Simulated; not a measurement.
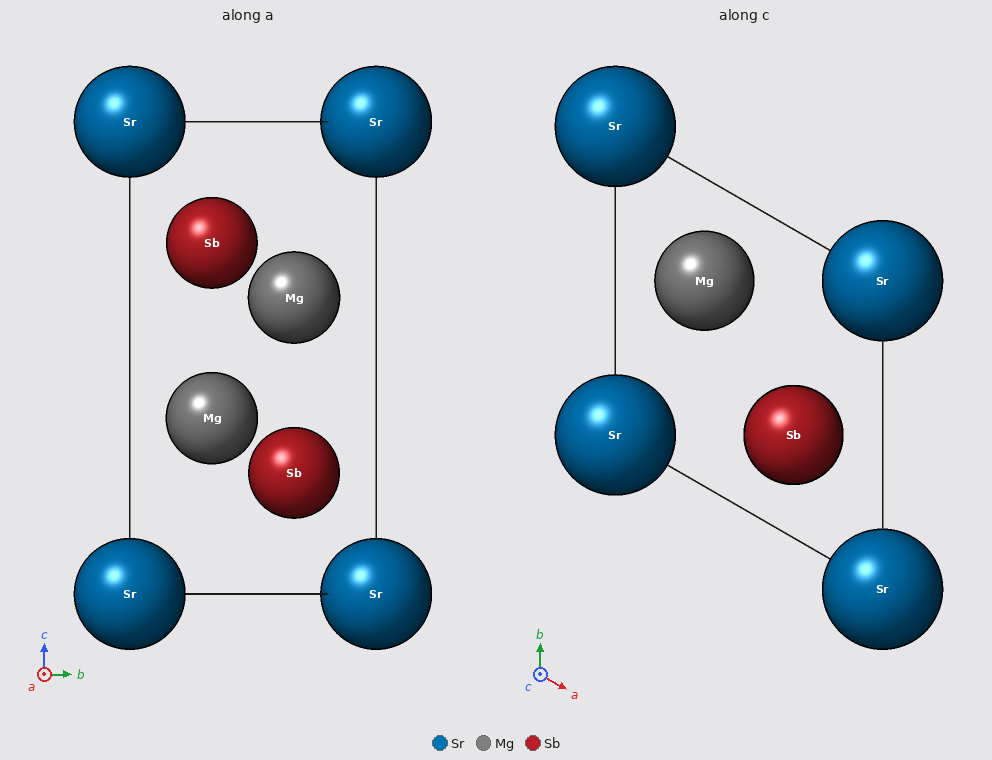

The crystal in a spheres-only representation, seen along the a axis and along the c axis. Atoms at the boundary of the conventional unit cell (the box) are drawn once for each face, edge or corner they touch.

SrMg2Sb2, space group P-3m1 (No. 164), a = 4.75 Å, b = 4.75 Å, c = 7.88 Å, α = 90.00°, β = 90.00°, γ = 120.00°.

Computational set-up: DFT PBE, scalar-relativistic, plane waves, PAW, plane waves up to 420 eV, a 9×9×4 grid in reciprocal space, Gaussian smearing of 0.02 eV, no spin polarisation.

Question: How large a gap does the method give, if there is one?

Answer: A semiconductor at this level, with a gap of 1.03 eV on the k-mesh (the true edges may lie between mesh points, so the gap can be somewhat smaller).

Origin of the cell: a structure listed in the Materials Project. Relaxation method: DFT PBE, scalar-relativistic, plane waves, PAW.

Cost: the PBE cell relaxation behind this (5 atoms in its input) took 52 s on one thread of Arm Neoverse V2, with a peak memory of 0.5 GiB. The host was shared, and the program was a development build.
